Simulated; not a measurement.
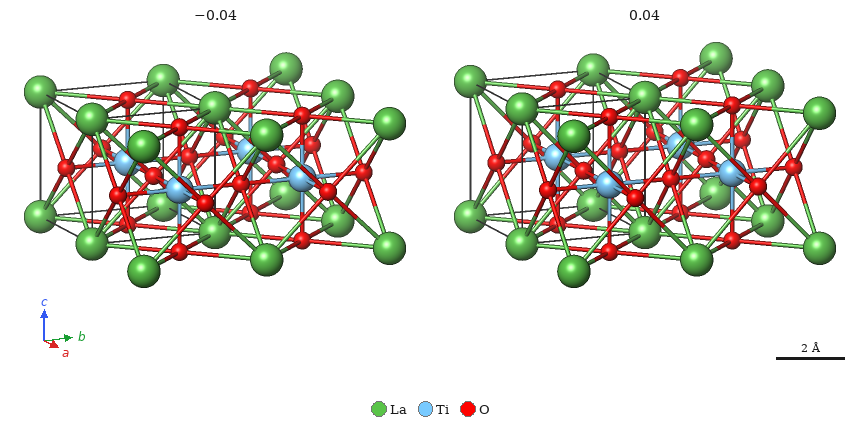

Solid LaTiO3 (set up in P4/mmm), held at several strains, with the atoms relaxed (per unit of the tabulated number the cell is strained by 1.0 along c). The picture shows the first and the last member. Style: ball-and-stick. Shown: the cell of the calculation, repeated 2 × 2 × 1 with one cell outlined, slightly off an axis.

Computed with an electronic-structure code: PBEsol, built-in PAW. Settings: plane-wave cutoff 420 eV; k-point mesh 6 × 6 × 6; occupations fermi-dirac; smearing width 0.05 eV; no spin polarisation; atoms relaxed in a fixed cell; force threshold 0.01 eV/Å.

```csv
strain,energy (meV/atom)
−0.04,17.38
−0.02,2.41
−0.01,−0.25
0,0.00
0.01,?
0.02,8.01
0.04,24.49
```

**One row is withheld. What does the calculation give there?**

A parabola through three neighbouring rows (−0.01, 0, 0.02) gives, with Lagrange weights, (−0.3333)(−0.25) + (1.0000)(0.00) + (0.3333)(8.01) = 2.75 meV/atom. The calculation gives 2.78 meV/atom. The estimate is 0.03 meV/atom too low. From the first member to the last: O–Ti 1.882 → 2.038 Å, La–O 2.717 → 2.828 Å, La–Ti 3.350 → 3.441 Å.

The whole series:

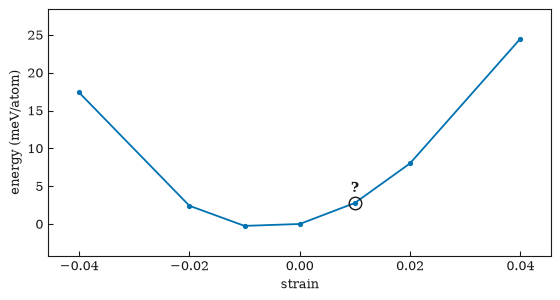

Whether another phase lies lower wasn't checked.

Limits of the set-up: an element that often carries a moment was run without spin polarisation; an odd number of electrons was run without spin polarisation, which fails if the electron would localise.

Time and hardware: 7 timed runs behind this (PBEsol relaxation; inputs of 5 atoms) took 1.9 to 3.7 s of wall time each (median 3.4 s), on 2 threads of Arm Neoverse V1. Launch command: `dft run input.yaml --threads 2 --pin off --max-ram 5632MiB --backend cpu --events-out ev --progress --plain --runs-dir out`. The hosts were shared, so the times are rough. The program was a development build.
